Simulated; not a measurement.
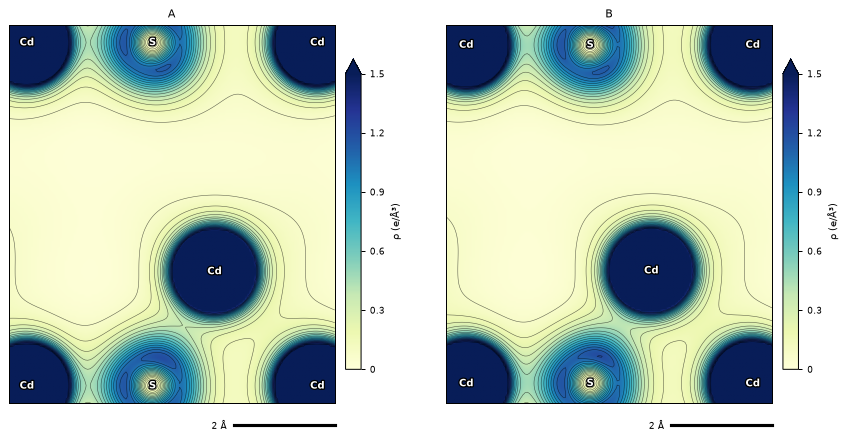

Cd2S. The valence pseudo-density of two cells that differ in size, on the (110) plane of each (indices in the axes of the calculation cell), at one length scale and on one colour scale; one has 24.8 and the other 25.8 Å³ an atom.

Space group P3m1; a cell that goes back to a database of computed crystals (as listed there, or changed since), not necessarily the ambient phase.

These are results of Kohn-Sham DFT of a periodic cell, PBEsol, built-in PAW, not measurements.

In a PAW calculation such maps are meaningful between the atoms, not at the nuclei.

Question: Which is the denser cell? Describe the effect of the change.

Answer: Panel B is the smaller cell, by 4 % in volume. From the larger cell to the smaller, the shortest Cd–S contact goes from 2.50 to 2.46 Å, and the density at its midpoint from 0.45 to 0.47 e/Å³; the pressure goes from −2.4 to −0.5 GPa.

Timing: two timed runs behind this (PBEsol single point; inputs of 3 atoms) took 3.9 s of wall time each, on one thread of Intel Xeon at 2.3 GHz. The hosts were shared with other jobs. The program was a development build.
